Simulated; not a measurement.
Input

```
crystal:
  lattice:
    - [4.3044884345, 0.0, 0.0]
    - [0.0, 4.3044884345, 0.0]
    - [0.0, 0.0, 26.609332404]
  atoms:
    - { symbol: As, position: [0.0, 0.5, 0.3194368002] }
    - { symbol: In, position: [0.5, 0.5, 0.3766297601] }
    - { symbol: As, position: [0.5, 0.0, 0.43382272] }
    - { symbol: In, position: [0.0, 0.0, 0.4894380323] }
    - { symbol: As, position: [0.0, 0.5, 0.5482065611] }
    - { symbol: In, position: [0.5, 0.5, 0.6074784772] }
    - { symbol: Pt, position: [0.5, 0.5, 0.7119531012] }
basis:
  ecutwfc: 420
kpoints:
  mp_grid: { grid: [7, 7, 1] }
hamiltonian:
  xc: pbesol
scf:
  occupations: { method: gaussian, width: 0.1 }
output:
  forces: true
  eigenvalues: true
  write_density: true
  write_potential: true
  elf: true
  volumetric_format: npy
relax:
  adjacent_minimum: "off"
  f_tol: 0.03
  max_steps: 70
  constraints: [{ sites: [0, 1, 2] }]
efield:
  axis: 3
  dipole_correction: true
  ramp_width: 0.04
```

Run with:

```sh
dft run input.yaml --threads 2 --pin off --max-ram 5120MiB --backend cpu --events-out ev --progress --plain --runs-dir out
```

The fields are those of the run's last geometry, not of the input's.

Relaxed with some atoms or directions held in place (force components of up to 0.3 eV/Å remain).

Theory: DFT PBEsol, scalar-relativistic, plane waves, PAW.

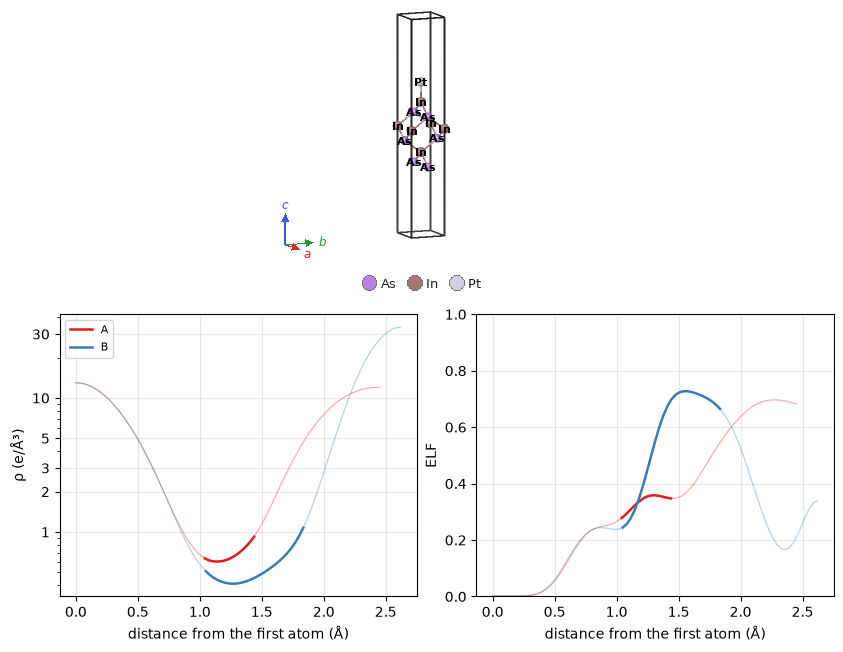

In$_{3}$As$_{3}$Pt (slab). Valence charge density (pseudo) and electron localisation function along straight lines between neighbouring atoms. Thin, pale parts lie inside the atomic spheres. The structure is drawn too.

The density is the valence pseudo-density of a PAW calculation; it isn't the true density close to the nuclei.

Which curve belongs to which contact (In–As and In–Pt)? The first atom named is at distance zero.

Answer. Curve A: In–Pt (2.45 Å): the density is about 0.62 e/Å³ at the midpoint; the ELF is about 0.35 at the midpoint. Curve B: In–As (2.62 Å): ρ is about 0.41 e/Å³ halfway; the ELF is about 0.55 at the midpoint.

Run time: the PBEsol relaxation behind this (7 atoms in its input) took 81 s of wall time on 2 threads of Intel Xeon 6975P-C (Granite Rapids), with a peak memory of 0.98 GiB. The host was shared, so the time is rough. The program was a development build.
